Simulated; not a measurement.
# A series of single points on Al$_{2}$O$_{3}$

System: Al$_{2}$O$_{3}$ (P1, 10 atoms in the cell).
Method: DFT r2SCAN, scalar-relativistic, plane waves, PAW, no spin polarisation.

The 8 runs differ only in the geometry, by a shift of atoms along one path in a fixed cell. The shift s is measured from run 5: Al1 moves along the Cartesian direction (0.50, −0.74, 0.45). The structure derives from an entry of the Crystallography Open Database.

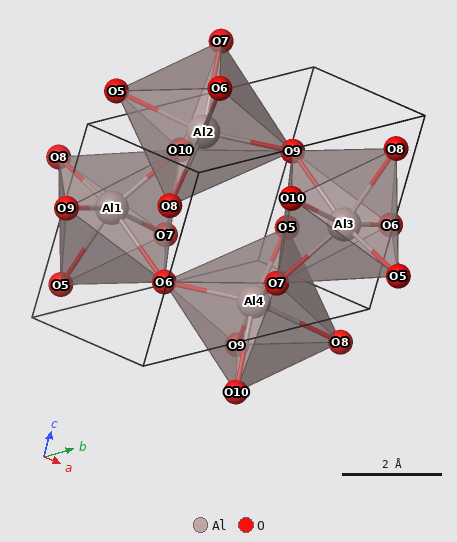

Figure 1. The structure of run 5 (polyhedral view of the reduced cell, seen at an oblique angle; polyhedra are completed across the faces of the cell; atoms are numbered from 1 in the order of the input). An atom can appear more than once, as a periodic image.

## Input of run 5
```yaml
crystal:
  lattice:
    - [2.3795714516, 1.3738462181, 4.331635813]
    - [-2.3795714516, 1.3738462181, 4.331635813]
    - [0.0, -2.7476924363, 4.331635813]
  atoms:
    - { symbol: Al, position: [0.8535618547, 0.8466140209, 0.8590591586] }
    - { symbol: Al, position: [0.6480834301, 0.6480834301, 0.6480834301] }
    - { symbol: Al, position: [0.1480834301, 0.1480834301, 0.1480834301] }
    - { symbol: Al, position: [0.3519165699, 0.3519165699, 0.3519165699] }
    - { symbol: O, position: [0.0563854984, 0.4436145016, 0.75] }
    - { symbol: O, position: [0.75, 0.0563854984, 0.4436145016] }
    - { symbol: O, position: [0.4436145016, 0.75, 0.0563854984] }
    - { symbol: O, position: [0.9436145016, 0.5563854984, 0.25] }
    - { symbol: O, position: [0.25, 0.9436145016, 0.5563854984] }
    - { symbol: O, position: [0.5563854984, 0.25, 0.9436145016] }
basis:
  ecutwfc: 500
kpoints:
  mp_grid: { grid: [6, 6, 6] }
hamiltonian:
  xc: r2scan
scf:
  occupations: { method: gaussian, width: 0.05 }
output:
  forces: true
  stress: true
  eigenvalues: true
```

Command:
```bash
dft run input.yaml --threads 2 --pin off --max-ram 5120MiB --backend cpu --events-out ev --progress --plain --runs-dir out
```

Lattice vectors (Å) and fractional positions of run 5:
```
   2.379571    1.373846    4.331636
  -2.379571    1.373846    4.331636
   0.000000   -2.747692    4.331636
Al  0.853562  0.846614  0.859059
Al  0.648083  0.648083  0.648083
Al  0.148083  0.148083  0.148083
Al  0.351917  0.351917  0.351917
O   0.056385  0.443615  0.750000
O   0.750000  0.056385  0.443615
O   0.443615  0.750000  0.056385
O   0.943615  0.556385  0.250000
O   0.250000  0.943615  0.556385
O   0.556385  0.250000  0.943615
```

Run 2 differs from it as follows:
```diff
-    - { symbol: Al, position: [0.8535618547, 0.8466140209, 0.8590591586] }
+    - { symbol: Al, position: [0.8486210595, 0.8625375915, 0.8376099432] }
```

## Results, with one run withheld

| run | shift s of Al1 (Å) | free energy per atom, from the lowest run given (meV) | pressure (GPa) | gap on the mesh (eV) | force along the path (eV/Å) |
| --- | --- | --- | --- | --- | --- |
| 1 | −0.1333 | 9.25 | 0.37 | 7.09 | 1.883 |
| 2 | −0.1000 | ? | ? | ? | ? |
| 3 | −0.0666 | 0.80 | 0.01 | 7.13 | 0.645 |
| 4 | −0.0166 | 0.00 | 0.00 | 7.13 | −0.338 |
| 5 | 0.0000 | 0.85 | 0.04 | 7.11 | −0.686 |
| 6 | 0.0167 | 2.29 | 0.12 | 7.09 | −1.050 |
| 7 | 0.0500 | 7.07 | 0.35 | 7.05 | −1.829 |
| 8 | 0.0667 | 10.47 | 0.51 | 7.02 | −2.252 |

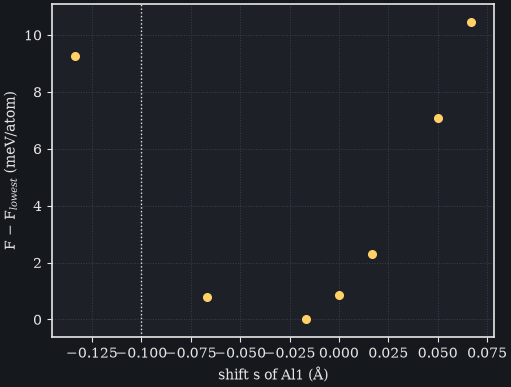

Figure 2. Free energy per atom of the runs given; the dotted line marks run 2.

Fit the runs given and predict run 2.

A cubic polynomial in the coordinate, fitted to the 7 runs given, misses them by at most 0.02 meV per atom. With x = s + 0.0119, it reads F = 0.16561 + 44.039 x + 1055.8 x² + 632.75 x³ (meV per atom). At run 2 it gives 4.05 meV per atom, and the run itself gives 4.00. The slope of the fit gives a force −dF/ds of 1.273 eV/Å along the path (summed over the atoms that move), and the printed forces give 1.268 eV/Å. The fit has its minimum at s = −0.0332 Å. The gap on the mesh lies between 7.02 eV (run 8) and 7.13 eV (run 3); run 2 has 7.11 eV. These are gaps of this functional on this mesh, which can miss the band edges; they aren't the measured gap.

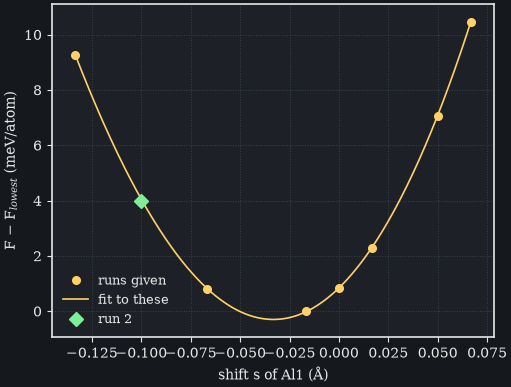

Figure 3. The fit and the withheld run.

## Output, shortened to warnings, some set-up lines, iterations and results (run 2)
```
Basis set: ecut = 500 eV, 2169 PW (Γ), exchange–correlation on 160×160×160 points (64 copies of the dense FFT grid, shifted against one another)
Symmetry: 1 space group operations
k-points: 112 of 216 (time reversal used)
Initial density: superposition of atomic densities (neutral atoms: chi_scale 0, normalization atom), corrected by the library's trained network
[...]
SCF iter   1: F=—  HF=-5590.063832 eV  |F-HF|=—  |Δ(HF+E_count)|=         —  Δρ=8.05e-3  dr2=5.19e-2  dr2_τ=6.30e-1  ethr=1.77e-3  ⟨swp⟩=8.1  Hψ=21468  notcnv=0  defer=76
SCF iter   2: F=—  HF=-5590.587300 eV  |F-HF|=—  |Δ(HF+E_count)|=   5.23e-1  Δρ=5.83e-3  dr2=2.23e-2  dr2_τ=9.88e-4  ethr=1.08e-4  ⟨swp⟩=3.0  Hψ=8756  notcnv=0  defer=419
SCF iter   3: F=—  HF=-5590.584541 eV  |F-HF|=—  |Δ(HF+E_count)|=   2.76e-3  Δρ=2.45e-3  dr2=4.08e-3  dr2_τ=2.46e-4  ethr=4.64e-5  ⟨swp⟩=2.4  Hψ=6312  notcnv=0  defer=307
SCF iter   4: F=—  HF=-5590.583808 eV  |F-HF|=—  |Δ(HF+E_count)|=   7.32e-4  Δρ=7.23e-4  dr2=4.35e-4  dr2_τ=5.74e-5  ethr=8.51e-6  ⟨swp⟩=2.0  Hψ=6235  notcnv=0  defer=307
SCF iter   5: F=—  HF=-5590.583751 eV  |F-HF|=—  |Δ(HF+E_count)|=   5.78e-5  Δρ=3.54e-4  dr2=1.06e-4  dr2_τ=1.82e-6  ethr=9.06e-7  ⟨swp⟩=2.0  Hψ=5955  notcnv=0  defer=307
SCF iter   6: F=—  HF=-5590.583733 eV  |F-HF|=—  |Δ(HF+E_count)|=   1.78e-5  Δρ=1.15e-4  dr2=9.97e-6  dr2_τ=4.41e-7  ethr=2.22e-7  ⟨swp⟩=2.6  Hψ=5925  notcnv=0  defer=307
SCF iter   7: F=—  HF=-5590.583733 eV  |F-HF|=—  |Δ(HF+E_count)|=   3.58e-8  Δρ=3.16e-5  dr2=8.01e-7  dr2_τ=2.43e-8  ethr=2.08e-8  ⟨swp⟩=2.2  Hψ=5556  notcnv=0  defer=307
SCF iter   8: F=-5590.583733 eV  HF=-5590.583733 eV  |F-HF|=2.07e-10  |Δ(HF+E_count)|=   1.66e-7  Δρ=2.21e-6  dr2=4.25e-9  dr2_τ=3.28e-10  ethr=2.08e-10  ⟨swp⟩=10.4  Hψ=19219 …
SCF 1 converged in 8 iterations: F = -5590.583733 eV  dr2 = 4.25e-9
SCF converged after 8 iterations
Free energy (F): -5590.583733 eV
Harris-Foulkes:  -5590.583733 eV  (|F-HF|=2.07e-10)
Internal energy: -5590.583733 eV  (E = F + TS)
E sigma→0 (E₀):  -5590.583733 eV
Fermi energy:    10.926731 eV
--- Per-component energies (eV) ---
  E_band       = 34.009528
  E_kinetic    = 1193.193096
  E_local      = -1988.155466  (includes V_loc(G=0)·N_el)
  E_nonlocal   = 318.400062
  E_hartree    = 741.668294
  E_xc         = -601.487558
  E_vxc        = -779.068039  (∫ρ·V_xc dr)
  E_paw        = -2856.725305  (= ΣΔE_a)
  E_vpaw       = -240.926786  (= ΣTr[D̂ρ^β])
  E_aug_tail   = 0.006173  (compensation charges beyond the density's cutoff)
  E_vtau       = 47.222511  (kinetic-family band-sum trace: ∫τ·v_τ [+ j·A + Jᵃ·Aᵃ] dr)
  E_ewald      = -2397.050952
  E_core_change = -0.432078  (= ΣΔE_core)
  E_smearing   = -0.000000  (= −TS)
  E_closure    = 0.000000  (closes the sum)
  Σ components = -5590.583733   (vs F -5590.583733, Δ=0.00e0)
--- Forces (eV/Å), atoms counted from 1 ---
  atom   1  Al     0.61847803    -0.95026641     0.56866845
  atom   2  Al     0.08395929     0.01308203    -0.27141440
  atom   3  Al    -0.16159373     0.27351504     0.14389083
  atom   4  Al    -0.19999677     0.04198812    -0.15935131
  atom   5  O     -0.02331574     0.07154451    -0.03716330
  atom   6  O     -0.07197888     0.08762214    -0.07043357
  atom   7  O     -0.04436566     0.09051255    -0.02688570
  atom   8  O     -0.12698116     0.18024130    -0.13920861
  atom   9  O     -0.02038143     0.12009566    -0.00840249
  atom  10  O     -0.05382408     0.07166349     0.00029948
  max |Σ_I F_I| component: 1.56e-6 eV/Å
--- Stress (GPa, compression-positive) ---
       -0.608781       0.550267      -0.146492
        0.550271       0.475277       0.411964
       -0.146502       0.411943       0.554711
  P = ⅓ Tr σ = 0.1404 GPa (1.404 kbar)
```

Time and hardware: 8 timed runs behind this (r2SCAN single point; inputs of 10 atoms) took 13 to 14 s of wall time each (median 14 s), on 2 threads of AMD EPYC 9R45 (Zen 5). The hosts were shared, so the times are rough. The program was a development build.
